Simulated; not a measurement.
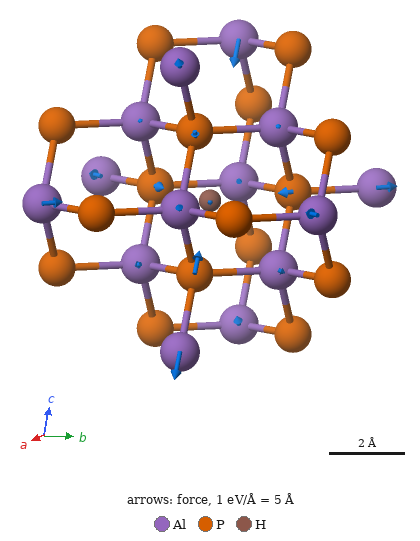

Starting geometry of a defect cell of composition Al16P16H with the computed forces as blue arrows. The picture is a ball-and-stick view of the atoms within 5.0 Å of the atom that moves most (axes of the conventional cell (2 times the calculation's cell) (origin shifted)), seen slightly off an axis. Lengths and directions refer to the drawn axes.

Case: H interstitial, charge +0, atoms relaxed.

Computed with DFT PBEsol, scalar-relativistic, plane waves, PAW. Settings: plane-wave cutoff 420 eV; k-point mesh 2 × 2 × 2; occupations gaussian; smearing width 0.02 eV; mesh shifted by (0.5, 0.5, 0.5); collinear spin; atoms relaxed in a fixed cell; force threshold 0.02 eV/Å; at most 60 steps.

> Is this structure relaxed? If not, where do the atoms go?

It isn't relaxed: the largest force vector, on an Al atom, is 0.17 eV/Å. The final displacements have little in common with the starting forces (cosine between the two patterns 0.25). Over 7 accepted moves (8 points after the start) the energy falls by 0.118 eV per cell of the calculation. The largest force component goes from 0.1 to 0.0035 eV/Å. The line search rejected the trial step at point 5 of the run, counted from 0. The largest move is that of the H atom, 0.49 Å roughly along [1 0 −3]. Largest moves by element: H 0.49 Å, P 0.18 Å, Al 0.07 Å. The lattice vectors keep their values. Among the contacts that change: H–P 2.265 → 1.604 Å, Al–P 2.369 → 2.545 Å, Al–P 2.369 → 2.386 Å, Al–P 2.369 → 2.362 Å. New near contacts form: H–P (2.27 → 1.60 Å). Bond angles that change, for instance: P–Al–P 109.5° → 104.1°, Al–P–Al 109.5° → 105.4°, Al–P–Al 109.5° → 113.2°.

Run time: a run of the PBEsol relaxation behind this (33 atoms in its input) took 8 min of wall time on 4 threads of Arm Neoverse N1, with a peak memory of 1.6 GiB. Command: `dft run input.yaml --threads 4 --pin off --max-ram 8192MiB --backend cpu --events-out ev --progress --plain --runs-dir out`. The host was shared, so the time is rough. The program was a development build.
